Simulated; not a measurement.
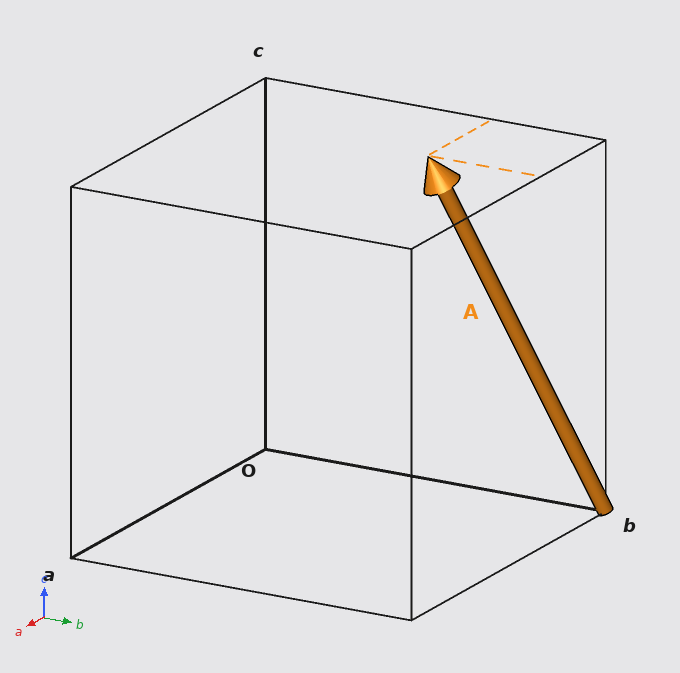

For ScPd3, coordinates from a relaxation with the program, DFT PBE, scalar-relativistic, plane waves, PAW: the arrow starts at a corner of the unit cell and ends on its surface; where a tip isn't a corner, dashed lines run from it parallel to the axes. Geometry calculated from the standardised cell; symmetry tolerance 0.002 Å.

a = 4.008 Å, b = 4.008 Å, c = 4.008 Å, α = 90.00°, β = 90.00°, γ = 90.00°.

Question: Give [uvw] of the arrow.

Answer: Arrow A runs from (0, 1, 0) to (1/3, 2/3, 1), so [1 −1 3].

Question: How long is the vector ua + vb + wc?

Answer: 13.292 Å.

Cost: the PBE cell relaxation behind this (4 atoms in its input) took 42 s of wall time on one thread of Arm Neoverse V1. The host was shared with other jobs. The program was a development build.
